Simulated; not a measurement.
System: ZnS, space group F-43m (No. 216).

The given structure:
```
CELL_PARAMETERS angstrom
5.38903 0.00000 0.00000
0.00000 -5.38903 0.00000
0.00000 0.00000 -5.38903
ATOMIC_POSITIONS crystal
Zn 0.00000 0.00000 0.00000
Zn 0.50000 0.50000 0.00000
Zn 0.50000 0.00000 0.50000
Zn 0.00000 0.50000 0.50000
S 0.75000 0.75000 0.75000
S 0.25000 0.25000 0.75000
S 0.25000 0.75000 0.25000
S 0.75000 0.25000 0.25000
```

Calculation: one atom of a crystal moved along a line, all else fixed, by plane-wave density functional theory with PAW datasets, free energies less that of the undisturbed cell, pressure positive in compression; scalar-relativistic. Level: r2SCAN, no spin polarisation.

wave cutoff 500 eV; k mesh 4×4×4; occupations Gaussian; smearing width 0.05 eV; k shift (0, 0, 0) (mesh steps); start relaxed; moved atom 1; direction (−0.7071, 0.7071, 0) (Cartesian unit vector).

The points at displacement −0.36, −0.18, 0.09, 0.27 and 0.45 follow from computed ones by symmetry.

What does the calculation give for the energy change, force along the direction (sum over moved atoms), pressure and gap on the k mesh against displacement? The displacement runs from −0.45 Å to 0.45 Å.

The energy rises on both sides of the starting structure, which is therefore the lowest of these points. The energy change is 0.8106 eV/cell at displacement −0.450 Å and 0.8106 eV/cell at 0.450 Å; the lowest computed point is at displacement 0.000 Å (0.0000 eV/cell). The force along the direction (sum over moved atoms) falls from 4.09 eV/Å at displacement −0.450 Å to −4.09 eV/Å at 0.450 Å, and changes sign near 0.000 Å. The pressure goes from 2.037 GPa at displacement −0.450 Å to 2.037 GPa at 0.450 Å, not monotonically, with a low of 0.003 GPa at 0.000 Å.

| displacement (Å) | energy change (eV/cell) | force along the direction (sum over moved atoms) (eV/Å) | pressure (GPa) | gap on the k mesh (eV) |
| --- | --- | --- | --- | --- |
| −0.450 | 0.8106 | 4.09 | 2.037 | 2.429 |
| −0.360 | 0.4935 | 2.99 | 1.270 | 2.532 |
| −0.270 | 0.2663 | 2.08 | 0.700 | 2.602 |
| −0.180 | 0.1147 | 1.31 | 0.307 | 2.649 |
| −0.090 | 0.0281 | 0.63 | 0.078 | 2.680 |
| 0.000 | 0.0000 | 0.00 | 0.003 | 2.703 |
| 0.090 | 0.0281 | −0.63 | 0.078 | 2.680 |
| 0.135 | 0.0638 | −0.96 | 0.173 | 2.666 |
| 0.180 | 0.1147 | −1.31 | 0.307 | 2.649 |
| 0.225 | 0.1818 | −1.68 | 0.482 | 2.628 |
| 0.270 | 0.2663 | −2.08 | 0.700 | 2.602 |
| 0.315 | 0.3696 | −2.52 | 0.962 | 2.571 |
| 0.360 | 0.4935 | −2.99 | 1.270 | 2.532 |
| 0.405 | 0.6398 | −3.52 | 1.628 | 2.485 |
| 0.450 | 0.8106 | −4.09 | 2.037 | 2.429 |

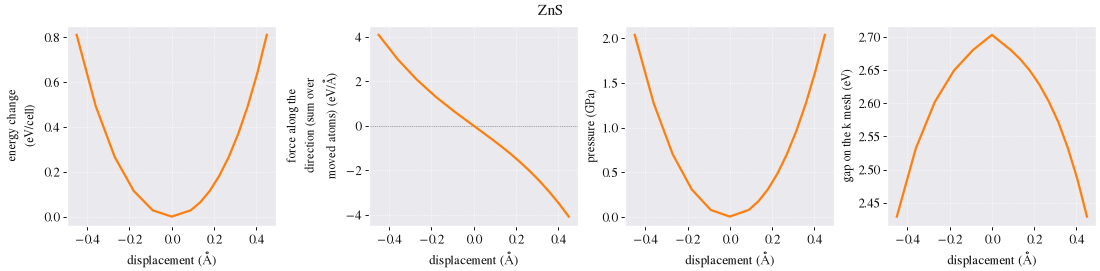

Run times: 10 of the runs behind this (r2SCAN single point; inputs of 8 atoms) needed 16 to 41 s of wall time each (median 34 s), on one thread of Intel Xeon at 2.7 GHz. Launch command: `dft run input.yaml --threads 1 --pin off --max-ram 2560MiB --backend cpu --events-out ev --progress --plain --runs-dir out`. The hosts were shared, and the program was a development build.
